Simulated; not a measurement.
# Ge$_{2}$Pt: what the fields show

The calculation's input:

```
crystal:
  lattice:
    - [5.8248247802, 0.0, 0.0]
    - [0.0, 6.272974637, 0.0]
    - [0.0, 0.0, 2.9980981797]
  atoms:
    - { symbol: Ge, position: [0.1692850791, 0.6276623225, 0.0] }
    - { symbol: Ge, position: [0.8307149209, 0.3723376775, 0.0] }
    - { symbol: Ge, position: [0.3307149209, 0.1276623225, 0.5] }
    - { symbol: Ge, position: [0.6692850791, 0.8723376775, 0.5] }
    - { symbol: Pt, position: [0.0, 0.0, 0.0] }
    - { symbol: Pt, position: [0.5, 0.5, 0.5] }
basis:
  ecutwfc: 420
kpoints:
  mp_grid: { grid: [6, 6, 12] }
hamiltonian:
  xc: pbe
  dispersion: d3bj
scf:
  occupations: { method: gaussian, width: 0.1 }
output:
  forces: true
  stress: true
  eigenvalues: true
  write_density: true
  write_potential: true
  elf: true
  volumetric_format: npy
relax:
  adjacent_minimum: "off"
  f_tol: 0.005
  max_steps: 50
  cell: { stress_tol: 0.05 }
```

Run with:

```sh
dft run input.yaml --threads 1 --pin off --max-ram 2560MiB --backend cpu --events-out ev --progress --plain --runs-dir out
```

Below, planes, directions and counts refer to the conventional cell (a = 5.80 Å, b = 6.23 Å, c = 2.92 Å, α = 90.00°, β = 90.00°, γ = 90.00°).

The fields are those of the relaxed geometry.

Space group Pnnm.

Computed with DFT PBE+D3(BJ), scalar-relativistic, plane waves, PAW.

The density is the valence pseudo-density of a PAW calculation; it isn't the true density close to the nuclei.

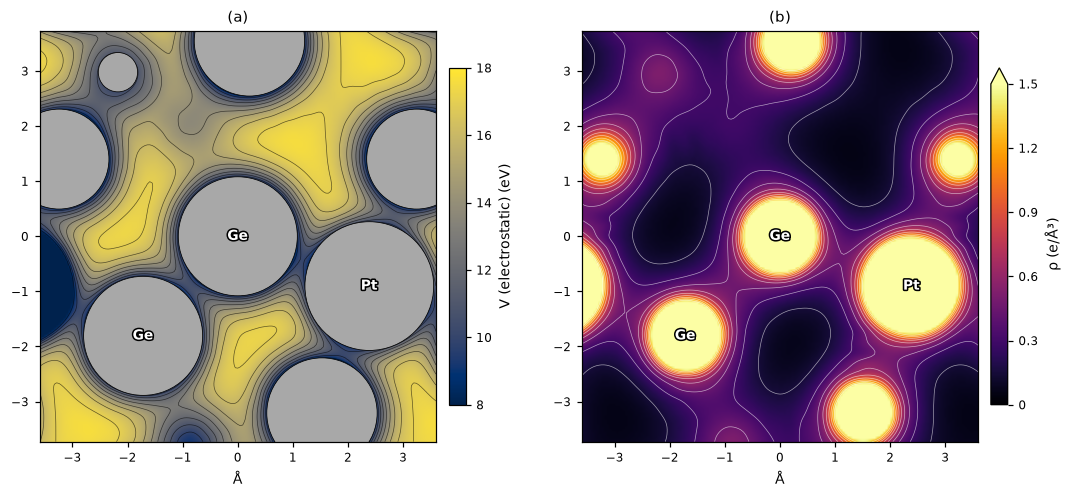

Figure 1. (a) electrostatic potential energy of an electron; (b) valence charge density (pseudo) on the (111) plane of the conventional cell. Grey discs cover the atomic cores in the potential map.

> What do the fields say about this system?

Atoms in the plane: Ge and Pt. Atoms just off the plane (Ge, 0.4 Å away) can leave unmarked features too. Ge–Ge (2.50 Å): ρ is about 0.47 e/Å³ halfway. Ge–Pt (2.55 Å): ρ is about 0.48 e/Å³ halfway. Between the atoms the lowest density in this plane is 0.06 e/Å³. Outside the cores the potential energy rises away from the atoms and is highest about 2.0 Å from the nearest atoms; its zero is arbitrary.

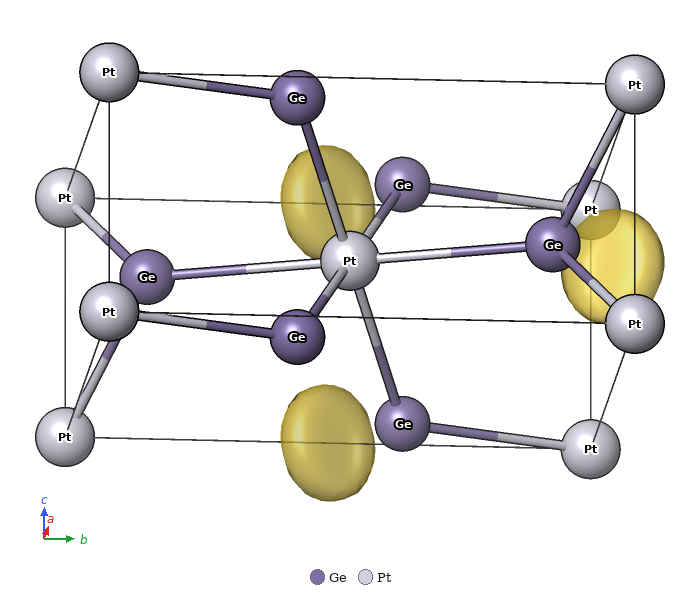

Figure 2. Isosurface of the electron localisation function at 0.6 (yellow), seen at an oblique angle. Only the valence region is drawn (cores and ρ < 0.01 e/Å³ removed). Sticks mark near contacts.

> Where are the electrons localised?

At this value the surface marks out two regions between bonded Ge–Ge atoms, counted in one cell of 6 atoms. Regions shared between cells count once.


Ge–Ge (2.50 Å): the ELF peaks at about 0.75 between the atoms. Ge–Pt (2.51 Å): the ELF is about 0.45 at the midpoint.

> Does the calculation give a band gap?

It has no gap at the Fermi level at this level of theory.

The PBE+D3(BJ) cell relaxation behind this (6 atoms in its input) took 93 s on one thread of AMD EPYC 9R45 (Zen 5), with a peak memory of 0.8 GiB. The host was shared, so the time is rough. The program was a development build.
